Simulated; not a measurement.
Geometry relaxation, with input and output: Ga3H2N3 (part 2 of 3)

Ga3H2N3 (slab, 32 atoms in the cell); DFT PBE+D3(BJ), scalar-relativistic, plane waves, PAW, no spin polarisation; cutoff 420 eV, 3×3×1 k-mesh, Gaussian smearing of 0.05 eV. The structure derives from an entry of the Crystallography Open Database. The input holds or restrains some coordinates. It belongs to a series of runs on one base structure; here: clean slab, lower planes held.

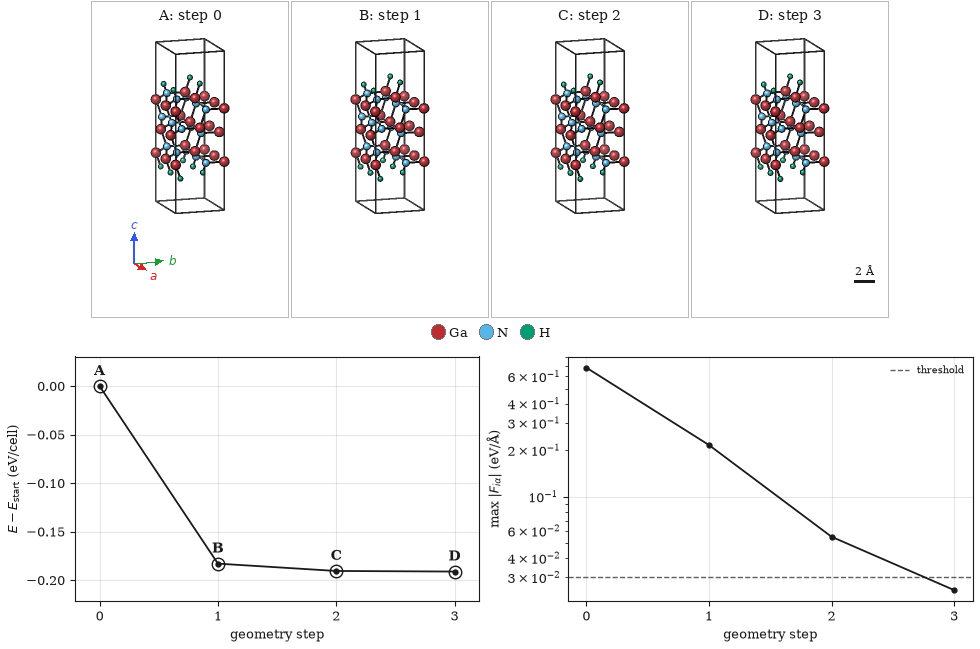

Frames of the restrained relaxation (ball-and-stick view of the cell of the calculation, with the vacuum cut short, seen slightly off an axis) above the curves, on which the letters mark them (the first geometry is step 0 here and step 1 in the log).

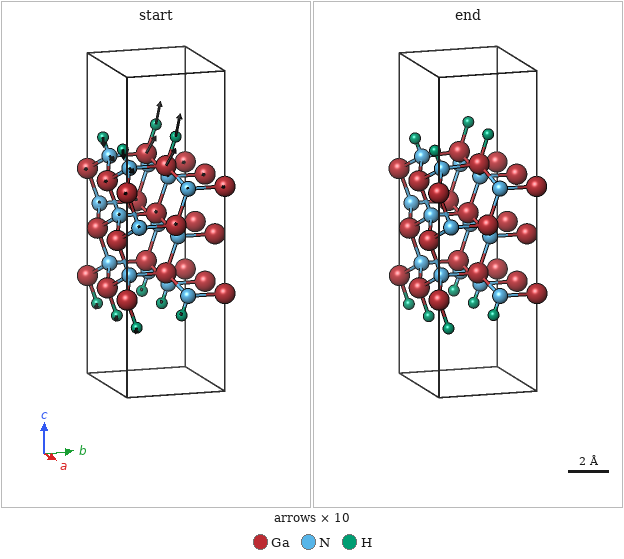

Before (left) and after (right) the restrained relaxation, at one scale (ball-and-stick view of the cell of the calculation, with the vacuum cut short, seen slightly off an axis). The black arrows give the displacements, magnified 10 times. The energy falls by 0.191 eV per cell of the calculation in 3 geometry steps. The largest force component left free by the constraints goes from 0.68 to 0.025 eV/Å. The largest moves, 0.12 Å, are those of H29 and H30. Largest moves by element: H 0.12 Å, Ga 0.10 Å, N 0.04 Å. The lattice vectors keep their values. Among the contacts that change: Ga1–H25 1.550 → 1.580 Å, Ga21–N23 1.962 → 1.990 Å, N19–Ga21 1.954 → 1.974 Å, Ga21–H29 1.550 → 1.570 Å. Among the angles that change: N19–Ga21–N23 109.2° → 105.3°, N19–Ga21–H29 109.7° → 113.1°, Ga17–N23–Ga21 109.2° → 112.4°. (Atoms are counted from 1 in the order of the input.)

```
WARN: The output density's exchange-correlation potential varies sharply where the density is thin. Do not read a vacuum level from v_tot or v_xc, or from such a field of the output density. On a cell that repeats whose density bears no net charge and no dipole along the vacuum's axis use v_es (v_loc + v_h of the components); under efield.dipole_correction with no amplitude use v_es + v_field, which holds any external_charges[].barrier, or the levels of the report's work_function block, which leave it out; under a non-zero efield.amplitude the vacuum is tilted and has no level; on a cell that repeats and bears such a dipole with no correction it is tilted too, and efield.dipole_correction with no amplitude gives each side of its ramp a level where efield: is served; in a cell that repeats whose density bears a net charge (total_charge, or a fill off its count) it is curved and has none; of a slab under crystal.periodic whose density bears no net charge use v_es, which has a level on each side, short of where the two are joined; of another it falls or rises all the way out and has none; of a slab beside external_charges read slab_vacuum_level instead, which it has where they leave it neutral. The grid or the basis barely resolves most such structure, and the values can differ between equally converged runs; as a rule a tighter scf.convergence.dr2_threshold does not remove it. Where the density itself ripples (under the LDA too) a higher basis.ecutwfc lessens it. The files hold the spikes' plane waves up to the density's cutoff. Files: v_tot_of_output_density and the like, and their columns of v_z.tsv (output.write_potential); v_xc_of_output_density and the like, and their columns of v_comp_z.tsv (output.write_potential_components). Measured: with its Gaussian average of σ = 0.25 Å subtracted twice, the exchange-correlation potential is over 0.1 eV at 5 of the grid points where the equally averaged density (valence and model cores) is under 1e-3 e/Å³, and 0.120 eV at the most among them, at an averaged density of 9.5e-4 e/Å³. The input density's (outcome.potential() and, of a run that writes arrays, v_tot and v_xc) is over 0.1 eV, so measured, at 4 points of its own thin density, 0.120 eV at the most. See output.write_potential in the manual, Limitations
SCF converged after 6 iterations
Free energy (F): -50147.006104 eV
Harris-Foulkes:  -50147.006104 eV  (|F-HF|=4.98e-9)
Internal energy: -50147.006104 eV  (E = F + TS)
E sigma→0 (E₀):  -50147.006104 eV
Fermi energy:    0.794585 eV
Dipole field:    D = 0.011110 V/Å  (p = 0.051902 e·Å, saw-weighted, corrected)
Work function:   Φ+ = 4.2998 eV   Φ− = 4.5819 eV
Levels:          The Fermi level and band energies are counted from a zero that moves with the ramp; work functions are not
--- Per-component energies (eV) ---
  E_band       = -2311.201357
  E_kinetic    = 3072.400200
  E_local      = -279330.557273  (includes V_loc(G=0)·N_el)
  E_nonlocal   = 5699.212566
  E_hartree    = 137595.506047
  E_xc         = -1614.444759
  E_vxc        = -1697.730103  (∫ρ·V_xc dr)
  E_paw        = -25443.811472  (= ΣΔE_a)
  E_vpaw       = -5245.501221  (= ΣTr[D̂ρ^β])
  E_aug_tail   = -0.009259  (compensation charges beyond the density's cutoff)
  E_efield     = 0.000288  (sawtooth field / dipole correction)
  E_vefield    = -0.029374  (∫n·V_field dr)
  E_ewald      = 109879.730962
  E_disp       = -5.033405  (pairwise vdW)
  E_smearing   = -0.000000  (= −TS)
  E_closure    = 0.000000  (closes the sum)
  Σ components = -50147.006104   (vs F -50147.006104, Δ=0.00e0)
--- Forces (eV/Å), atoms counted from 1 ---
  atom   1  Ga    -0.00000000     0.58716967    -0.95529468
  atom   2  Ga    -0.00000000     0.58716967    -0.95529468
  atom   3  N      0.00000000    -0.04280034     0.54330918
  atom   4  N      0.00000000    -0.04280034     0.54330918
  atom   5  Ga    -0.00000000    -0.51251321     0.00952931
  atom   6  Ga    -0.00000000    -0.51251321     0.00952931
  atom   7  N      0.00000000    -0.13946925     0.65381130
  atom   8  N      0.00000000    -0.13946925     0.65381130
  atom   9  Ga     0.00000000     0.15586857    -0.07838381
  atom  10  Ga     0.00000000     0.15586857    -0.07838381
  atom  11  N     -0.00000000    -0.04281733    -0.16495103
  atom  12  N     -0.00000000    -0.04281733    -0.16495103
  atom  13  Ga     0.00000000     0.00629010    -0.00339357
  atom  14  Ga     0.00000000     0.00629010    -0.00339357
  atom  15  N      0.00000000     0.00127474    -0.00896851
  atom  16  N      0.00000000     0.00127474    -0.00896851
  atom  17  Ga     0.00000000     0.00688729     0.02479874
  atom  18  Ga     0.00000000     0.00688729     0.02479874
  atom  19  N      0.00000000    -0.00527871     0.00412297
  atom  20  N      0.00000000    -0.00527871     0.00412297
  atom  21  Ga    -0.00000000    -0.00988957    -0.01115526
  atom  22  Ga    -0.00000000    -0.00988957    -0.01115526
  atom  23  N     -0.00000000     0.00858332    -0.02372401
  atom  24  N     -0.00000000     0.00858332    -0.02372401
  atom  25  H      0.00000000    -0.00499307     0.00837825
  atom  26  H      0.00000000    -0.00499307     0.00837825
  atom  27  H     -0.00000000    -0.00440592    -0.01204831
  atom  28  H     -0.00000000    -0.00440592    -0.01204831
  atom  29  H      0.00000000     0.00295044     0.00669796
  atom  30  H      0.00000000     0.00295044     0.00669796
  atom  31  H      0.00000000    -0.00684718     0.00723342
  atom  32  H      0.00000000    -0.00684718     0.00723342
  max |Σ_I F_I| component: 7.61e-5 eV/Å
--- Band table (eV) ---
  k-point 0: bands = ["-16.5483", "-16.4435", "-16.0998", "-16.0717", "-15.9399", "-15.5341", "-15.5145", "-15.5032", "-15.4665", "-15.4230", "-15.3459", "-15.2893", "-14.0210", "-13.9940", "-13.9859", "-13.9832", "-13.9826", "-13.9655", "-13.9511", "-13.9482", "-13.9439", "-13.9411", "-13.9302", "-13.9161", "-13.9036", "-13.8965", "-13.8827", "-13.8766", "-13.8397", "-13.8318", "-13.8197", "-13.8195", "-13.7942", "-13.7805", "-13.7758", "-13.7673", "-13.7551", "-13.7551", "-13.7519", "-13.7342", "-13.7284", "-13.7137", "-13.7008", "-13.6848", "-13.6728", "-13.6703", "-13.6551", "-13.6434", "-13.6245", "-13.6195", "-13.6165", "-13.5841", "-13.5818", "-13.5307", "-13.5205", "-13.4948", "-13.4740", "-13.4438", "-13.4145", "-13.3935", "-13.3420", "-13.3326", "-13.2534", "-13.0654", "-12.9648", "-12.5515", "-12.5264", "-12.5130", "-12.1932", "-12.1638", "-11.7763", "-11.7222", "-7.2604", "-7.0169", "-6.9899", "-6.9556", "-6.8868", "-6.6172", "-6.3736", "-6.3500", "-6.2352", "-5.7302", "-5.6875", "-5.2951", "-5.0890", "-5.0838", "-4.7225", "-4.6088", "-4.5973", "-4.2180", "-4.1953", "-3.6826", "-3.6753", "-3.6740", "-3.1225", "-3.0197", "-2.5294", "-2.4908", "-2.4876", "-2.3453", "-2.2587", "-2.1546", "-1.9039", "-1.8642", "-1.7882", "-1.5238", "-1.5185", "-1.3395", "-1.0059", "-0.8242", "-0.7974", "-0.7100", "2.2991", "3.6922", "3.7942", "4.1698", "4.4867", "4.6609", "4.7745", "4.7943", "5.0111", "5.2588", "5.2677", "5.2838", "5.4006", "5.4084", "5.4853", "5.8010", "5.8430", "5.9114", "5.9347", "6.5995", "6.6870", "6.7788", "6.9619", "7.0594", "7.1720", "7.3576", "7.4990", "7.5198", "7.7453", "7.8022", "7.9520", "7.9724"]
  k-point 1: bands = ["-16.3977", "-16.3456", "-16.0701", "-16.0381", "-15.8066", "-15.5708", "-15.4709", "-15.4596", "-15.4526", "-15.4076", "-15.3287", "-15.2619", "-14.0196", "-13.9935", "-13.9825", "-13.9776", "-13.9704", "-13.9617", "-13.9587", "-13.9443", "-13.9432", "-13.9310", "-13.9216", "-13.9189", "-13.9092", "-13.8863", "-13.8800", "-13.8709", "-13.8600", "-13.8546", "-13.8168", "-13.8114", "-13.7990", "-13.7945", "-13.7869", "-13.7730", "-13.7539", "-13.7511", "-13.7249", "-13.7219", "-13.7204", "-13.7119", "-13.7055", "-13.6863", "-13.6859", "-13.6611", "-13.6341", "-13.6330", "-13.6264", "-13.6262", "-13.6211", "-13.5902", "-13.5728", "-13.5291", "-13.5231", "-13.4797", "-13.4739", "-13.4566", "-13.4191", "-13.3875", "-13.3401", "-13.3349", "-13.2652", "-13.0884", "-13.0325", "-12.9993", "-12.6074", "-12.5588", "-12.4195", "-12.3966", "-12.0145", "-11.9388", "-7.4418", "-7.2828", "-7.1144", "-7.0989", "-6.7209", "-6.6927", "-6.4514", "-6.4233", "-6.2710", "-6.1218", "-5.6478", "-5.6082", "-5.5291", "-4.8618", "-3.8744", "-3.7297", "-3.7162", "-3.4615", "-3.3046", "-3.1865", "-3.1709", "-2.9356", "-2.8898", "-2.6690", "-2.5319", "-2.5254", "-2.4908", "-2.2731", "-2.0299", "-1.9601", "-1.9496", "-1.8767", "-1.8478", "-1.7470", "-1.7191", "-1.5637", "-1.4372", "-1.2957", "-1.0710", "-0.9955", "3.2028", "3.4450", "3.5967", "3.9926", "4.0625", "4.0989", "4.4307", "4.6106", "4.7418", "4.7972", "5.0273", "5.1030", "5.4226", "5.5915", "6.0116", "6.2301", "6.3306", "6.4762", "6.4896", "6.7036", "6.7206", "6.9542", "6.9879", "7.1940", "7.2700", "7.2948", "7.3653", "7.5387", "7.5395", "7.5870", "7.6768", "7.7672"]
  k-point 2: bands = ["-16.4139", "-16.3448", "-16.1847", "-16.1576", "-15.8597", "-15.6763", "-15.4663", "-15.4648", "-15.4531", "-15.3885", "-15.3780", "-15.3214", "-14.0100", "-13.9972", "-13.9905", "-13.9744", "-13.9710", "-13.9483", "-13.9419", "-13.9390", "-13.9142", "-13.9104", "-13.9047", "-13.9019", "-13.8874", "-13.8763", "-13.8709", "-13.8661", "-13.8596", "-13.8478", "-13.8441", "-13.8067", "-13.7993", "-13.7973", "-13.7898", "-13.7827", "-13.7816", "-13.7594", "-13.7482", "-13.7407", "-13.7329", "-13.7187", "-13.7040", "-13.6898", "-13.6782", "-13.6718", "-13.6585", "-13.6537", "-13.6416", "-13.6342", "-13.6163", "-13.5764", "-13.5718", "-13.5497", "-13.5326", "-13.4895", "-13.4642", "-13.4291", "-13.4231", "-13.3889", "-13.3829", "-13.3475", "-13.3440", "-13.2055", "-13.1521", "-12.8626", "-12.4071", "-12.2431", "-12.0769", "-12.0525", "-11.8730", "-11.8353", "-6.9896", "-6.8152", "-6.7933", "-6.7386", "-6.4878", "-6.4100", "-6.3494", "-6.3285", "-6.2071", "-5.9662", "-5.5884", "-5.1965", "-5.0669", "-4.8100", "-4.6412", "-4.5614", "-4.5191", "-4.1216", "-4.0287", "-4.0148", "-3.8327", "-3.7462", "-3.1728", "-3.0957", "-3.0743", "-2.9255", "-2.7925", "-2.5281", "-2.3082", "-2.2182", "-2.1723", "-2.0111", "-1.7983", "-1.7626", "-1.5994", "-1.4610", "-1.3650", "-1.2421", "-0.9781", "-0.8377", "3.1844", "4.3547", "4.3742", "4.4851", "4.6351", "4.7628", "5.0150", "5.1692", "5.3681", "5.4681", "5.4798", "5.5646", "5.7644", "5.7729", "5.8688", "6.0051", "6.0491", "6.2294", "6.5381", "6.5760", "6.6808", "6.7592", "6.9314", "6.9705", "7.0886", "7.1777", "7.3518", "7.3974", "7.4080", "7.4350", "7.5679", "7.6542"]
  k-point 3: bands = ["-16.3004", "-16.2618", "-16.1368", "-16.1059", "-15.7272", "-15.5669", "-15.5169", "-15.4533", "-15.4236", "-15.3684", "-15.3602", "-15.2956", "-14.0087", "-13.9874", "-13.9625", "-13.9586", "-13.9529", "-13.9491", "-13.9457", "-13.9408", "-13.9372", "-13.9210", "-13.9203", "-13.9088", "-13.9058", "-13.8875", "-13.8847", "-13.8646", "-13.8532", "-13.8397", "-13.8301", "-13.8218", "-13.8055", "-13.8019", "-13.7842", "-13.7807", "-13.7742", "-13.7483", "-13.7448", "-13.7316", "-13.7290", "-13.7104", "-13.7058", "-13.6933", "-13.6851", "-13.6713", "-13.6598", "-13.6517", "-13.6464", "-13.6155", "-13.6001", "-13.5860", "-13.5627", "-13.5475", "-13.5211", "-13.4949", "-13.4732", "-13.4233", "-13.4151", "-13.3788", "-13.3606", "-13.3351", "-13.3093", "-13.1804", "-13.1464", "-12.8625", "-12.8295", "-12.4507", "-12.4155", "-12.4012", "-12.2201", "-12.0600", "-7.2609", "-7.1485", "-6.9791", "-6.9020", "-6.5695", "-6.3996", "-6.2679", "-6.0783", "-5.9789", "-5.9294", "-5.5906", "-5.2605", "-5.0172", "-4.7134", "-4.2152", "-4.1413", "-3.7601", "-3.5738", "-3.5281", "-3.5181", "-3.2965", "-3.2184", "-3.0708", "-2.8803", "-2.7905", "-2.7060", "-2.6802", "-2.4912", "-2.4096", "-2.2151", "-2.1116", "-1.9159", "-1.8960", "-1.8845", "-1.7221", "-1.6929", "-1.5874", "-1.4435", "-1.3871", "-1.1169", "3.7795", "4.0221", "4.1140", "4.2793", "4.3199", "4.7834", "4.8011", "4.9956", "5.1532", "5.3997", "5.4065", "5.5386", "5.7971", "5.9326", "5.9697", "6.1892", "6.3755", "6.3907", "6.6078", "6.6338", "6.7103", "6.7486", "6.8777", "7.0701", "7.1141", "7.3107", "7.3797", "7.3853", "7.5147", "7.5151", "7.6294", "7.6521"]
```

Time and hardware: a run of the PBE+D3(BJ) relaxation behind this (32 atoms in its input) took 19 s of wall time on 8 threads of Intel Xeon 6975P-C (Granite Rapids), with a peak memory of 2.3 GiB. Command: `dft run input.yaml --threads 8 --pin off --max-ram 20480MiB --backend cpu --events-out ev --progress --plain --runs-dir out`. The host was shared with other jobs. The program was a development build.
